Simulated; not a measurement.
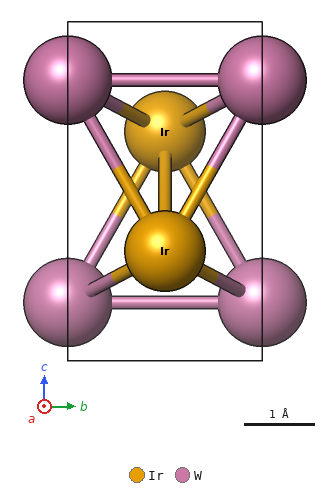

*The input geometry (ball-and-stick view of the cell of the calculation, along the a axis).*

Near neighbours in the crystal (not all of them lie inside the picture): Ir has 4 Ir at 2.78 to 2.82 Å and 8 W at 2.74 to 2.82 Å; W has 8 Ir at 2.74 to 2.82 Å and 4 W at 2.78 to 2.80 Å.

## Band-structure calculation of IrW

The run: band-structure calculation of IrW (Pmma, 4 atoms in the cell). Method and program: DFT PBE, scalar-relativistic, plane waves, PAW, no spin polarisation.

The structure derives from an entry of the Crystallography Open Database. Figures and captions count atoms from 1; the log counts them from 0 in places.

**Log**
```
scf.n_extra_bands = 10 over 31 filled bands (N_el = 62.0): the run solves 41 bands
Engine: dft, x86_64-unknown-linux-gnu
Pseudopotentials: kind: paw
Pseudopotential: Ir, paw, valence charge 17, recommended cutoff 420 eV (normal), Ir.paw
Pseudopotential: W, paw, valence charge 14, recommended cutoff 420 eV (normal), W.paw
Functional definition: PBE
  parameter kappa = 0.804
  parameter beta = 0.06672455060314922
  exchange = pbe_x(kappa = kappa, mu = beta*pi^2/3)
  correlation = pbe_c(beta = beta)
Crystal: 4 atoms, lattice volume = 60.578 Å³
Basis set: ecut = 420 eV, 1179 PW (Γ), exchange–correlation on 60×40×72 points (8 copies of the dense FFT grid, shifted against one another)
Bands: 41, of which v1, the nominal top of the filled ones, is band 31 counted from 1 (30 counted from 0)
Symmetry: 8 space group operations
Space group: Pmma (ITA 51), of the structure as read, at distance tolerance 3.9e-5 Å
k-points: 324 of 1600
Non-local potential: Ir, projectors of the file, l = 0: 3, l = 1: 2, l = 2: 2, l = 3: 1
Non-local potential: W, projectors of the file, l = 0: 3, l = 1: 2, l = 2: 2, l = 3: 1
PAW form: soft (Blöchl's): semilocal exchange-correlation on the pseudo side does not see the compensation charge
PAW one-centre angular grid: Ir, 590 points (default); XC on 64 Gauss nodes
PAW one-centre angular grid: W, 590 points (default); XC on 64 Gauss nodes
Initial density: superposition of atomic densities (neutral atoms: chi_scale 0, normalization atom), corrected by the library's trained network
Initial wavefunctions: pseudopotential atomic-orbital guess
Functional: x = pbe(κ = 0.804, μ = 0.2195149727645171), c = pbe(β = 0.06672455060314922)
SCF iter   1: F=—  HF=-44641.480711 eV  |F-HF|=—  |Δ(HF+E_count)|=         —  Δρ=8.44e-3  dr2=1.99e-2  ethr=1.77e-3  ⟨swp⟩=5.5  Hψ=46778  notcnv=0  defer=179
preconditioner: auto → Kerker (q_TF=auto, 2.739 Å⁻¹)  [metal: Δε(μ)=0.002 eV  Ē_g=7.435 eV  σ=0.100 eV  W_gap=0.01  n_scr=20 (ndim 8)  ℏωp=26.1 eV  f_vac=0.000  D(μ)=2.97/eV (n_scr^D=34)]
SCF iter   2: F=—  HF=-44641.485613 eV  |F-HF|=—  |Δ(HF+E_count)|=   4.90e-3  Δρ=4.91e-3  dr2=7.00e-3  ethr=3.21e-5  ⟨swp⟩=2.0  Hψ=18618  notcnv=0  defer=196
SCF iter   3: F=—  HF=-44641.487272 eV  |F-HF|=—  |Δ(HF+E_count)|=   1.66e-3  Δρ=3.70e-4  dr2=5.37e-5  ethr=1.13e-5  ⟨swp⟩=2.1  Hψ=17259  notcnv=0  defer=196
SCF iter   4: F=—  HF=-44641.487283 eV  |F-HF|=—  |Δ(HF+E_count)|=   1.03e-5  Δρ=6.80e-5  dr2=4.63e-6  ethr=8.67e-8  ⟨swp⟩=2.0  Hψ=17314  notcnv=0  defer=196
SCF iter   5: F=—  HF=-44641.487282 eV  |F-HF|=—  |Δ(HF+E_count)|=   4.47e-7  Δρ=2.30e-5  dr2=3.52e-7  ethr=7.47e-9  ⟨swp⟩=1.2  Hψ=13165  notcnv=0  defer=196
SCF iter   6: F=-44641.487282 eV  HF=-44641.487282 eV  |F-HF|=4.52e-9  |Δ(HF+E_count)|=   4.29e-9  Δρ=4.00e-6  dr2=1.14e-8  ethr=1.61e-10  ⟨swp⟩=12.7  Hψ=83111  notcnv=0
SCF 1 converged in 6 iterations: F = -44641.487282 eV  dr2 = 1.14e-8
  greatest PAW one-centre occupation: 1.000 electrons in one spin orbital (limit 2), on the Ir atom at site 1 (counted from 0), in its partial waves of l = 0
NSCF: frozen V_eff on 172 k-points
NSCF: frozen V_eff on 832 k-points
SCF converged after 6 iterations
Free energy (F): -44641.487282 eV
Harris-Foulkes:  -44641.487282 eV  (|F-HF|=4.52e-9)
Internal energy: -44641.472516 eV  (E = F + TS)
E sigma→0 (E₀):  -44641.479899 eV
Entropy (-TS):   -0.014767 eV (-3.692 meV/atom)
Fermi energy:    23.439091 eV
--- Per-component energies (eV) ---
  E_band       = -359.578975
  E_kinetic    = 2144.001192
  E_local      = -3491.294956  (includes V_loc(G=0)·N_el)
  E_nonlocal   = 145.088915
  E_hartree    = 1317.026863
  E_xc         = -1070.235323
  E_vxc        = -1078.395206  (∫ρ·V_xc dr)
  E_paw        = -35571.177179  (= ΣΔE_a)
  E_vpaw       = -713.032667  (= ΣTr[D̂ρ^β])
  E_aug_tail   = 0.000005  (compensation charges beyond the density's cutoff)
  E_ewald      = -8114.882032
  E_smearing   = -0.014767  (= −TS)
  E_closure    = -0.000000  (closes the sum)
  Σ components = -44641.487282   (vs F -44641.487282, Δ=0.00e0)
--- Forces (eV/Å), atoms counted from 1 ---
  atom   1  Ir     0.00000000     0.00000000     0.00024472
  atom   2  Ir     0.00000000     0.00000000    -0.00024472
  atom   3  W      0.00000000     0.00000000    -0.00033777
  atom   4  W      0.00000000     0.00000000     0.00033777
  max |Σ_I F_I| component: 0.00e0 eV/Å
--- Stress (GPa, compression-positive) ---
        0.002702       0.000000       0.000000
        0.000000       0.015389       0.000000
        0.000000       0.000000       0.009459
  P = ⅓ Tr σ = 0.0092 GPa (0.092 kbar)
--- Band table (eV; the first three rows and the last of 324) ---
  k-point 0: bands = ["-68.7940", "-68.7810", "-50.4040", "-50.3578", "-25.7684", "-25.7089", "-25.6178", "-25.5950", "-25.5278", "-25.5024", "-14.8360", "-14.7845", "-14.5632", "-14.3916", "-14.2546", "-14.1922", "13.5723", "16.6699", "17.2580", "17.2835", "17.8279", "20.7393", "20.7779", "21.0633", "21.1227", "21.6071", "21.8303", "21.8697", "22.2043", "22.2758", "22.6469", "23.3654", "23.8282", "25.9905", "26.6915", "26.9492", "27.4309", "27.7274", "28.6764", "29.6168", "31.8842"]
  k-point 1: bands = ["-68.7940", "-68.7810", "-50.4040", "-50.3578", "-25.7680", "-25.7079", "-25.6176", "-25.5954", "-25.5277", "-25.5025", "-14.8360", "-14.7855", "-14.5665", "-14.3918", "-14.2549", "-14.1922", "13.6697", "16.7460", "17.2139", "17.3382", "17.8974", "20.5868", "20.7660", "21.1315", "21.2075", "21.5688", "21.7626", "21.8853", "22.1640", "22.2148", "22.6159", "23.2670", "23.5355", "26.4570", "26.6936", "26.7947", "27.2446", "27.6738", "27.7401", "30.6984", "31.7495"]
  k-point 2: bands = ["-68.7940", "-68.7810", "-50.4040", "-50.3579", "-25.7670", "-25.7055", "-25.6170", "-25.5964", "-25.5274", "-25.5028", "-14.8359", "-14.7880", "-14.5752", "-14.3922", "-14.2557", "-14.1922", "13.9548", "16.8979", "17.1587", "17.4555", "18.1028", "20.2142", "20.8437", "21.2748", "21.3277", "21.3822", "21.5000", "22.0378", "22.0513", "22.0948", "22.5084", "22.8545", "23.2979", "26.3764", "26.4455", "26.6990", "26.7885", "27.4061", "27.7728", "31.3448", "32.3926"]
  k-point 323: bands = ["-68.7718", "-68.7718", "-50.3322", "-50.3322", "-25.8441", "-25.8441", "-25.7151", "-25.7151", "-25.5583", "-25.5583", "-14.9732", "-14.9732", "-14.7567", "-14.7567", "-14.3781", "-14.3781", "17.0071", "17.0071", "17.0156", "17.0156", "18.9316", "18.9316", "19.0239", "19.0239", "22.2755", "22.2755", "23.7753", "23.7753", "23.9342", "23.9342", "24.3621", "24.3621", "25.3840", "25.3840", "27.2613", "27.2613", "27.4642", "27.4642", "28.5481", "28.5481", "32.3674"]
--- Löwdin populations: 4 sites ---
  site symbol       q [e]
     0     Ir     16.7536
     1     Ir     16.7536
     2      W     13.9166
     3      W     13.9166
  spilling = 0.010639 (of n_electrons = 62.000000)
--- Bader charges: 4 sites ---
  site symbol  charge [e]  shift [e]
     0     Ir     -0.8499     0.0000
     1     Ir     -0.8499     0.0000
     2      W      0.8499     0.0000
     3      W      0.8499     0.0000
  estimated error of the sums over rays = 3.2e-4 e
```

**File bader_charges.tsv**
```
# site	symbol	x_ang	y_ang	z_ang	partial_charge_e	electrons	volume_ang3	relative_density_drop	shared_charge_e	partial_wave_shift_e
# quadrature_error_electrons = 3.2e-4
0	Ir	1.1213	1.3910	3.2839	-0.84992	77.84992	16.88	-	-0.84992	0.00000
1	Ir	3.3638	1.3910	1.5710	-0.84989	77.84989	16.88	-	-0.84989	0.00000
2	W	1.1213	0.0000	0.8356	0.84989	73.15011	13.40	-	0.84989	0.00000
3	W	3.3638	0.0000	4.0192	0.84992	73.15008	13.40	-	0.84992	0.00000
```

**File populations.tsv**
```
# site	symbol	l	j	q
# orbitals = lowdin
# n_electrons = 62.000000
# spilling = 0.010639
0	Ir	0_5S	-	1.983221
0	Ir	0_6S	-	0.936012
0	Ir	1_5P	-	5.993781
0	Ir	2_5D	-	7.840564
1	Ir	0_5S	-	1.983221
1	Ir	0_6S	-	0.936012
1	Ir	1_5P	-	5.993781
1	Ir	2_5D	-	7.840564
2	W	0_5S	-	1.971686
2	W	0_6S	-	0.933269
2	W	1_5P	-	5.991558
2	W	2_5D	-	5.020100
3	W	0_5S	-	1.971686
3	W	0_6S	-	0.933269
3	W	1_5P	-	5.991558
3	W	2_5D	-	5.020100
```

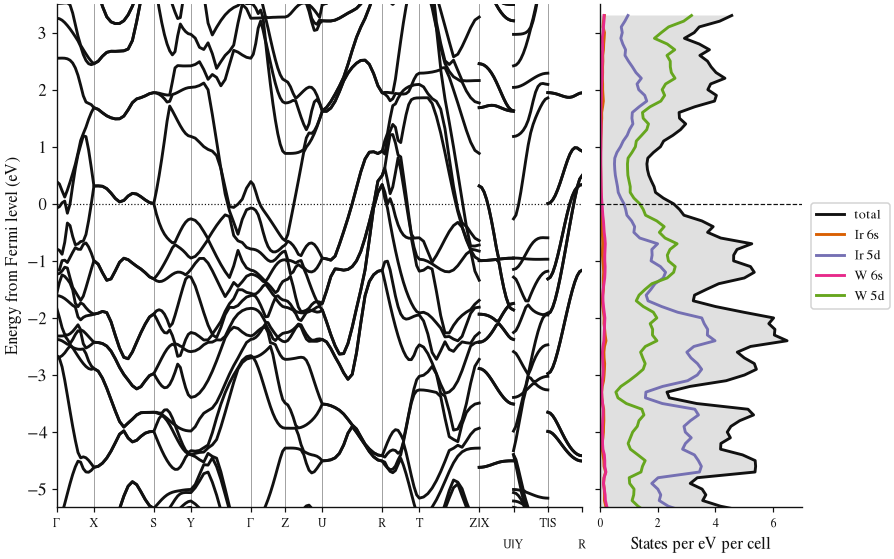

*Band structure along Γ–X–S–Y–Γ–Z–U–R–T–Z|X–U|Y–T|S–R and density of states (projected on Löwdin-orthogonalised atomic shells), with energies from the Fermi level.*

Bands cross the Fermi level: a metal at this level of theory.

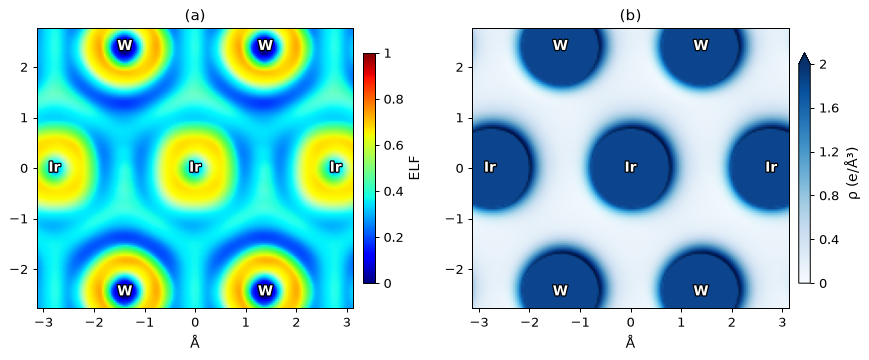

*(a) electron localisation function; (b) valence pseudo-density on the (100) plane of the conventional cell.*

The section cuts through Ir and W sites. Ir–Ir (2.78 Å): ρ at the midpoint is about 0.41 e/Å³; the ELF is about 0.40 at the midpoint (no shared electron pair). W–W (2.78 Å): the density is about 0.39 e/Å³ at the midpoint; the ELF is about 0.40 at the midpoint; no shared electron pair. Ir–W (2.78 Å): ρ is about 0.4 e/Å³ halfway; the ELF is about 0.35 at the midpoint; no localised pair between them. Away from the nuclei the density in this plane falls to 0.29 e/Å³ at its lowest. The strong features right at Ir and W lie inside the PAW spheres (semicore, d or f shells) and say nothing about bonding. The plotted fields are those of the smooth pseudo-waves, so they aren't physical inside the PAW spheres.

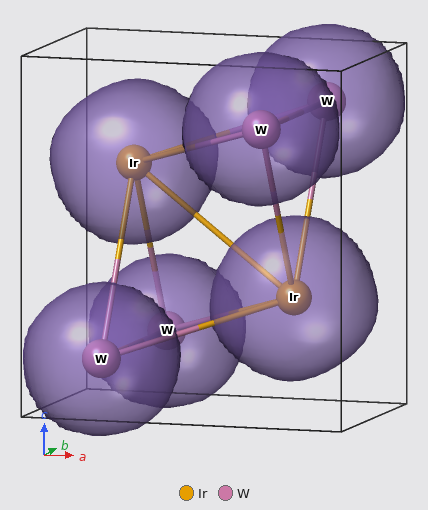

*Isosurface of the valence pseudo-density at 0.6 e/Å³ (purple), seen slightly off an axis. Sticks mark near contacts. The outline is the cell set on symmetry axes.*

At this value the density breaks into separate islands; it holds about 75 % of the electrons treated as valence (semicore included). It is pinched off along the Ir–W (2.74 Å), Ir–Ir (2.78 Å), W–W (2.78 Å) and Ir–W (2.78 Å) contacts. On the grid the lowest density along these lines, outside the cores, is 0.43 e/Å³ (Ir–W, 2.74 Å), 0.41 e/Å³ (Ir–Ir, 2.78 Å), 0.39 e/Å³ (W–W, 2.78 Å) and 0.39 e/Å³ (Ir–W, 2.78 Å).

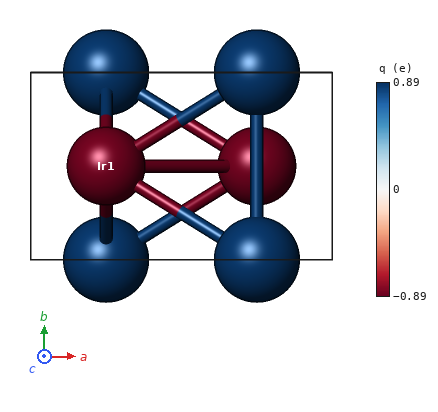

*Bader charges, as the colour of each atom (ball-and-stick view of the cell of the calculation, along the c axis; atoms are numbered from 1 in the order of the input).*

By element: Ir −0.85 and W +0.85 e.

This output came from the following input.

**Input file**
```yaml
crystal:
  lattice:
    - [4.4850868754, 0.0, 0.0]
    - [0.0, 2.7820486718, 0.0]
    - [0.0, 0.0, 4.8548871989]
  atoms:
    - { symbol: Ir, position: [0.25, 0.5, 0.6764054193] }
    - { symbol: Ir, position: [0.75, 0.5, 0.3235945807] }
    - { symbol: W, position: [0.25, 0.0, 0.172124356] }
    - { symbol: W, position: [0.75, 0.0, 0.827875644] }
basis:
  ecutwfc: 420
kpoints:
  mp_grid: { grid: [10, 16, 10] }
  band_path:
    path:
      - [[0.0, 0.0, 0.0], [0.5, 0.0, 0.0], [0.5, 0.5, 0.0], [0.0, 0.5, 0.0], [0.0, 0.0, 0.0], [0.0, 0.0, 0.5], [0.5, 0.0, 0.5], [0.5, 0.5, 0.5], [0.0, 0.5, 0.5], [0.0, 0.0, 0.5]]
      - [[0.5, 0.0, 0.0], [0.5, 0.0, 0.5]]
      - [[0.0, 0.5, 0.0], [0.0, 0.5, 0.5]]
      - [[0.5, 0.5, 0.0], [0.5, 0.5, 0.5]]
    npoints: 14
hamiltonian:
  xc: pbe
scf:
  occupations: { method: gaussian, width: 0.1 }
  n_extra_bands: 10
output:
  forces: true
  stress: true
  eigenvalues: true
  populations: true
  dos: { projected: true, de: 0.02, nscf_kmesh: { grid: [15, 24, 15] } }
  bader: true
  write_density: true
  write_potential: true
  elf: true
  volumetric_format: npy
```

Command:
```bash
dft run input.yaml --threads 1 --pin off --max-ram 2560MiB --backend cpu --events-out ev --progress --plain --runs-dir out
```

**Summary**

```tsv
quantity	value
outcome	converged
space group (tolerance 0.01 Å)	Pmma (51)
electrons treated	62
free energy	−44641.4873 eV
Fermi energy	23.439 eV
gap on the k-point mesh	none (metallic)
pressure	0.01 GPa
largest force (length of the vector)	under 0.001 eV/Å
hardware	1 thread of Intel Xeon (Granite Rapids), 176 GiB of memory available, shared host
wall time	100 s
peak memory	1.3 GiB
```

Spin–orbit coupling is left out, which matters for Ir and W.
